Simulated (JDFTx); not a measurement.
## Geometry relaxation, with input and output: Li$_{2}$O (part 1 of 2)

System: Li$_{2}$O (Fm-3m, 3 atoms in the cell).
Method: Kohn-Sham DFT of a periodic cell, PBEsol, PseudoDojo-SR-PBEsol-0.4.1-standard, no spin polarisation (JDFTx 1.7.0 (patched build)).

The structure derives from a Materials Project entry.

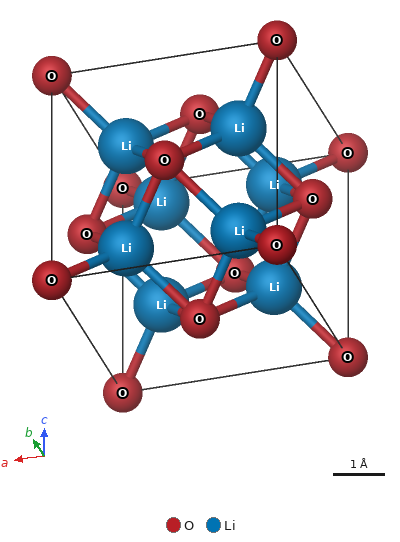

Fig. 1: The structure as given in the input (ball-and-stick view of the cell 4 times as large as that of the calculation, set on its symmetry axes, seen at an oblique angle). Near neighbours in the crystal (not all of them lie inside the picture): O has 8 Li at 2.02 Å; Li has 4 O at 2.02 Å.

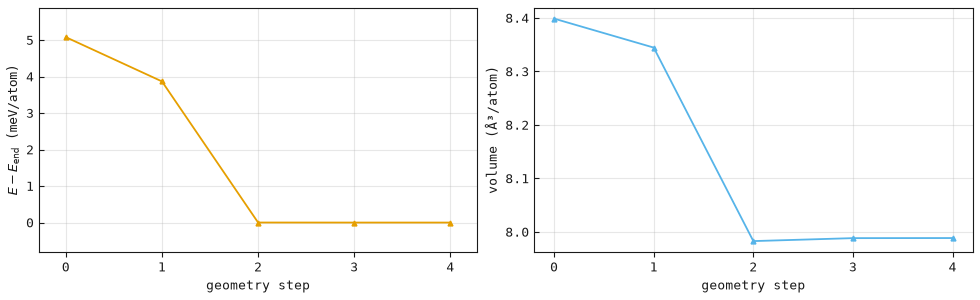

Fig. 2: Progress of the relaxation, step by step (steps are counted from 0).

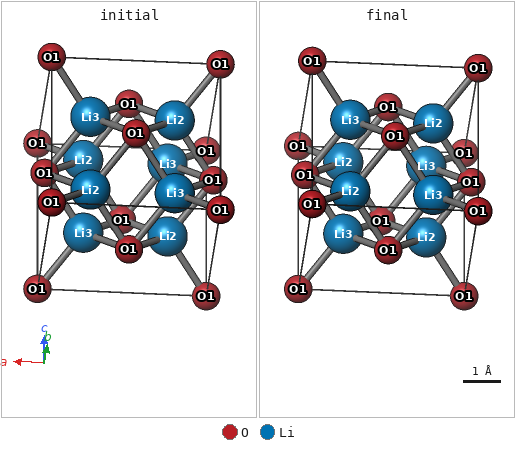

Fig. 3: Before (left) and after (right) the relaxation, at one scale (ball-and-stick view of the cell 4 times as large as that of the calculation, set on its symmetry axes, seen at an oblique angle). The atoms keep their places relative to the cell (all moves are under 0.005 Å). The drawn cell changes as follows: a = b = c 4.654 → 4.577 Å (−1.7 %); the volume changes by −4.9 %. Among the contacts that change: O1–Li2 2.015 → 1.982 Å. The space group stays Fm-3m (No. 225). Over 4 geometry steps the energy falls by 5.1 meV per atom. All forces vanish by symmetry, so only the cell relaxes. (Atoms are counted from 1 in the order of the input.)

The input that produced these results follows, with the program's output.

## Input file
```
lattice \
    0.0000000000     2.3268543819     2.3268543819 \
    2.3268543819     0.0000000000     2.3268543819 \
    2.3268543819     2.3268543819     0.0000000000
latt-scale 1.889726124626 1.889726124626 1.889726124626
coords-type Lattice
ion O      0.0000000000     0.0000000000     0.0000000000 1
ion Li     0.2500000000     0.2500000000     0.2500000000 1
ion Li     0.7500000000     0.7500000000     0.7500000000 1

ion-species pseudo/O.upf
ion-species pseudo/Li.upf
elec-cutoff 42 336
elec-ex-corr gga-PBEsol
kpoint-folding 10 10 10
elec-smearing Fermi 0.0018374661
elec-n-bands 11
electronic-SCF nIterations 100 energyDiffThreshold 1e-09
electronic-minimize nIterations 30 energyDiffThreshold 1e-7
forces-output-coords Cartesian
lattice-minimize nIterations 40 energyDiffThreshold 1e-6

dump-name run.$VAR
dump End Ecomponents EigStats BandEigs Kpoints Forces Stress ElecDensity Dtot KEdensity
```

Command:
```bash
jdftx -c 1 -i Li2O.in -o Li2O.out
```

## Output
```
*************** JDFTx 1.7.0 (patched build) ***************

Input parsed successfully to the following command list (including defaults):
[... the input with its defaults ...]

---------- Setting up symmetries ----------

Found 48 point-group symmetries of the bravais lattice
Found 48 space-group symmetries with basis
Applied RMS atom displacement 0 bohrs to make symmetries exact.

---------- Initializing the Grid ----------
R =
[            0      4.39712      4.39712  ]
[      4.39712            0      4.39712  ]
[      4.39712      4.39712            0  ]
unit cell volume = 170.033
G =
[  -0.714466   0.714466   0.714466  ]
[   0.714466  -0.714466   0.714466  ]
[   0.714466   0.714466  -0.714466  ]
Minimum fftbox size, Smin = [  52  52  52  ]
Chosen fftbox size, S = [  54  54  54  ]

---------- Initializing tighter grid for wavefunction operations ----------
R =
[            0      4.39712      4.39712  ]
[      4.39712            0      4.39712  ]
[      4.39712      4.39712            0  ]
unit cell volume = 170.033
G =
[  -0.714466   0.714466   0.714466  ]
[   0.714466  -0.714466   0.714466  ]
[   0.714466   0.714466  -0.714466  ]
Minimum fftbox size, Smin = [  40  40  40  ]
Chosen fftbox size, S = [  40  40  40  ]

---------- Exchange Correlation functional ----------
Initalized PBEsol GGA exchange.
Initalized PBEsol GGA correlation.

---------- Setting up pseudopotentials ----------
Width of ionic core gaussian charges (only for fluid interactions / plotting) set to 0

Reading pseudopotential file 'pseudo/O.upf':
  'O' pseudopotential, 'PBESOL' functional
  Generated using ONCVPSP code by D. R. Hamann
  6 valence electrons, 2 orbitals, 5 projectors, 936 radial grid points, with lMax = 2
    2S    l: 0   occupation:  2.0   eigenvalue: -0.874950
    2P    l: 1   occupation:  4.0   eigenvalue: -0.329796
  Core radius for overlap checks: 1.39 bohrs.

Reading pseudopotential file 'pseudo/Li.upf':
  'Li' pseudopotential, 'PBESOL' functional
  Generated using ONCVPSP code by D. R. Hamann
  3 valence electrons, 2 orbitals, 4 projectors, 1001 radial grid points, with lMax = 1
    1S    l: 0   occupation:  2.0   eigenvalue: -1.887917
    2S    l: 0   occupation:  1.0   eigenvalue: -0.103704
  Core radius for overlap checks: 1.34 bohrs.

Initialized 2 species with 3 total atoms.

Folded 1 k-points by 10x10x10 to 1000 k-points.

---------- Setting up k-points, bands, fillings ----------
Reduced to 47 k-points under symmetry.
Computing the number of bands and number of electrons
Calculating initial fillings.
nElectrons:  12.000000   nBands: 11   nStates: 47

----- Setting up reduced wavefunction bases (one per k-point) -----
average nbasis = 2209.901 , ideal nbasis = 2210.559

---------- Setting up ewald sum ----------
Optimum gaussian width for ewald sums = 1.866595 bohr.
Real space sum over 1331 unit cells with max indices [  5  5  5  ]
Reciprocal space sum over 3375 terms with max indices [  7  7  7  ]

---------- Allocating electronic variables ----------
Initializing wave functions:  linear combination of atomic orbitals
Note: number of bands (11) exceeds available atomic orbitals (8)
O pseudo-atom occupations:   s ( 2 )  p ( 4 )
Li pseudo-atom occupations:   s ( 2 1 )
	FillingsUpdate:  mu: +0.395324845  nElectrons: 12.000000
LCAOMinimize: Iter:   0  F: -30.1838498737558680  |grad|_K:  1.053e-02  alpha:  1.000e+00
	FillingsUpdate:  mu: +0.271215132  nElectrons: 12.000000
LCAOMinimize: Iter:   1  F: -30.3255375815179633  |grad|_K:  3.135e-03  alpha:  3.098e-01  linmin: -3.624e-01  cgtest:  8.579e-01
LCAOMinimize: Encountered beta<0, resetting CG.
[... 9 lines of inner loops ...]
LCAOMinimize: Iter:   6  F: -30.3363609587123051  |grad|_K:  1.903e-07  alpha:  9.038e-01  linmin: -1.818e-04  cgtest:  3.576e-02
	FillingsUpdate:  mu: +0.252095711  nElectrons: 12.000000
LCAOMinimize: Iter:   7  F: -30.3363609587539074  |grad|_K:  2.941e-08  alpha:  4.003e-01  linmin:  1.977e-03  cgtest: -1.477e-02
LCAOMinimize: Converged (|Delta F|<1.000000e-06 for 2 iters).

--------- Lattice Minimization ---------

-------- Electronic minimization -----------
Will mix electronic density at each iteration.
	FillingsUpdate:  mu: +0.252095711  nElectrons: 12.000000
	FillingsUpdate:  mu: +0.216123322  nElectrons: 12.000000
SCF: Cycle:  0   F: -30.380141380118744   dF: -4.378e-02   |Residual|: 1.872e-01   |deigs|: 4.013e-01
	FillingsUpdate:  mu: +0.215976872  nElectrons: 12.000000
SCF: Cycle:  1   F: -30.414910011511942   dF: -3.477e-02   |Residual|: 5.001e-02   |deigs|: 3.687e-02
	FillingsUpdate:  mu: +0.216810415  nElectrons: 12.000000
SCF: Cycle:  2   F: -30.417584454090388   dF: -2.674e-03   |Residual|: 8.892e-03   |deigs|: 7.700e-03
	FillingsUpdate:  mu: +0.218727185  nElectrons: 12.000000
SCF: Cycle:  3   F: -30.417589306500105   dF: -4.852e-06   |Residual|: 3.098e-03   |deigs|: 1.889e-03
	FillingsUpdate:  mu: +0.218952301  nElectrons: 12.000000
SCF: Cycle:  4   F: -30.417596074788637   dF: -6.768e-06   |Residual|: 6.557e-04   |deigs|: 4.548e-04
	FillingsUpdate:  mu: +0.219176690  nElectrons: 12.000000
SCF: Cycle:  5   F: -30.417596423107195   dF: -3.483e-07   |Residual|: 1.859e-04   |deigs|: 2.113e-04
	FillingsUpdate:  mu: +0.219167704  nElectrons: 12.000000
SCF: Cycle:  6   F: -30.417596444279955   dF: -2.117e-08   |Residual|: 9.263e-05   |deigs|: 1.065e-04
	FillingsUpdate:  mu: +0.219174327  nElectrons: 12.000000
SCF: Cycle:  7   F: -30.417596449615491   dF: -5.336e-09   |Residual|: 1.968e-05   |deigs|: 9.779e-05
	FillingsUpdate:  mu: +0.219175793  nElectrons: 12.000000
SCF: Cycle:  8   F: -30.417596450272786   dF: -6.573e-10   |Residual|: 7.108e-06   |deigs|: 1.040e-04
	FillingsUpdate:  mu: +0.219176107  nElectrons: 12.000000
SCF: Cycle:  9   F: -30.417596450315695   dF: -4.291e-11   |Residual|: 2.062e-06   |deigs|: 9.725e-05
SCF: Converged (|Delta E|<1.000000e-09 for 2 iters).

Setting wave functions to eigenvectors of Hamiltonian
# Lattice vectors:
R =
[            0      4.39712      4.39712  ]
[      4.39712            0      4.39712  ]
[      4.39712      4.39712            0  ]
unit cell volume = 170.033

# Strain tensor in Cartesian coordinates:
[            0            0            0  ]
[            0            0            0  ]
[            0            0            0  ]

# Stress tensor in Cartesian coordinates [Eh/a0^3]:
[  0.000129612            0            0  ]
[            0  0.000129612            0  ]
[            0            0  0.000129612  ]

# Ionic positions in lattice coordinates:
ion O   0.000000000000000   0.000000000000000   0.000000000000000 1
ion Li   0.250000000000000   0.250000000000000   0.250000000000000 1
ion Li   0.750000000000000   0.750000000000000   0.750000000000000 1

# Forces in Cartesian coordinates:
force O  -0.000000000000000  -0.000000000000000   0.000000000000000 1
force Li  -0.000000000000000  -0.000000000000000   0.000000000000000 1
force Li  -0.000000000000000  -0.000000000000000   0.000000000000000 1

# Energy components:
   Eewald =      -18.4744399462104631
       EH =        7.5194559333092270
     Eloc =      -22.3921710679346226
      Enl =      -11.6323818981923264
      Exc =       -7.4981360939497410
 Exc_core =        0.4999160379463317
       KE =       21.5601605847158986
-------------------------------------
     Etot =      -30.4175964503156955
       TS =        0.0000000000000003
-------------------------------------
        F =      -30.4175964503156955

LatticeMinimize: Iter:   0  F: -30.417596450315695  |grad|_K:  6.890e-03

#--- Lowdin population analysis ---
# oxidation-state O -1.275
# oxidation-state Li +0.717 +0.717

-------- Electronic minimization -----------
Will mix electronic density at each iteration.
	FillingsUpdate:  mu: +0.219176107  nElectrons: 12.000000
	FillingsUpdate:  mu: +0.219843546  nElectrons: 12.000000
SCF: Cycle:  0   F: -30.417642191711369   dF: -3.916e-05   |Residual|: 8.680e-04   |deigs|: 4.056e-04
	FillingsUpdate:  mu: +0.219846820  nElectrons: 12.000000
SCF: Cycle:  1   F: -30.417642922030144   dF: -7.303e-07   |Residual|: 1.846e-04   |deigs|: 1.738e-04
	FillingsUpdate:  mu: +0.219845483  nElectrons: 12.000000
SCF: Cycle:  2   F: -30.417642964652867   dF: -4.262e-08   |Residual|: 2.635e-05   |deigs|: 3.468e-05
	FillingsUpdate:  mu: +0.219844403  nElectrons: 12.000000
SCF: Cycle:  3   F: -30.417642965096181   dF: -4.433e-10   |Residual|: 9.395e-06   |deigs|: 1.028e-05
	FillingsUpdate:  mu: +0.219843933  nElectrons: 12.000000
SCF: Cycle:  4   F: -30.417642965175386   dF: -7.920e-11   |Residual|: 2.674e-06   |deigs|: 8.302e-06
SCF: Converged (|Delta E|<1.000000e-09 for 2 iters).

Setting wave functions to eigenvectors of Hamiltonian
LatticeMinimize: 	Wolfe criterion not satisfied: alpha: 1  (E-E0)/|gdotd0|: -0.979787  gdotd/gdotd0: 0.958657 (taking cubic step)

-------- Electronic minimization -----------
Will mix electronic density at each iteration.
	FillingsUpdate:  mu: +0.219843933  nElectrons: 12.000000
	FillingsUpdate:  mu: +0.221182271  nElectrons: 12.000000
SCF: Cycle:  0   F: -30.417727061177789   dF: -1.584e-04   |Residual|: 1.737e-03   |deigs|: 7.173e-04
	FillingsUpdate:  mu: +0.221188959  nElectrons: 12.000000
SCF: Cycle:  1   F: -30.417729954066125   dF: -2.893e-06   |Residual|: 3.688e-04   |deigs|: 3.093e-04
	FillingsUpdate:  mu: +0.221186342  nElectrons: 12.000000
SCF: Cycle:  2   F: -30.417730123820096   dF: -1.698e-07   |Residual|: 5.149e-05   |deigs|: 6.047e-05
	FillingsUpdate:  mu: +0.221184202  nElectrons: 12.000000
SCF: Cycle:  3   F: -30.417730125509493   dF: -1.689e-09   |Residual|: 1.831e-05   |deigs|: 8.231e-06
	FillingsUpdate:  mu: +0.221183226  nElectrons: 12.000000
SCF: Cycle:  4   F: -30.417730125801210   dF: -2.917e-10   |Residual|: 5.095e-06   |deigs|: 3.847e-06
	FillingsUpdate:  mu: +0.221182396  nElectrons: 12.000000
SCF: Cycle:  5   F: -30.417730125820388   dF: -1.918e-11   |Residual|: 4.129e-06   |deigs|: 3.377e-06
SCF: Converged (|Delta E|<1.000000e-09 for 2 iters).

Setting wave functions to eigenvectors of Hamiltonian
# Lattice vectors:
R =
[            0      4.38765      4.38765  ]
[      4.38765            0      4.38765  ]
[      4.38765      4.38765            0  ]
unit cell volume = 168.937

# Strain tensor in Cartesian coordinates:
[  -0.00215313            0            0  ]
[            0  -0.00215313            0  ]
[            0            0  -0.00215313  ]

# Stress tensor in Cartesian coordinates [Eh/a0^3]:
[  0.000114208            0            0  ]
[            0  0.000114208            0  ]
[            0            0  0.000114208  ]

# Ionic positions in lattice coordinates:
ion O  -0.000000000000000   0.000000000000000   0.000000000000000 1
ion Li   0.250000000000000   0.250000000000000   0.250000000000000 1
ion Li   0.750000000000000   0.750000000000000   0.750000000000000 1
```

The PBEsol cell relaxation behind this (3 atoms in its input) took 2.9 min on one thread of Arm Neoverse V1. The host was shared, so the time is rough.
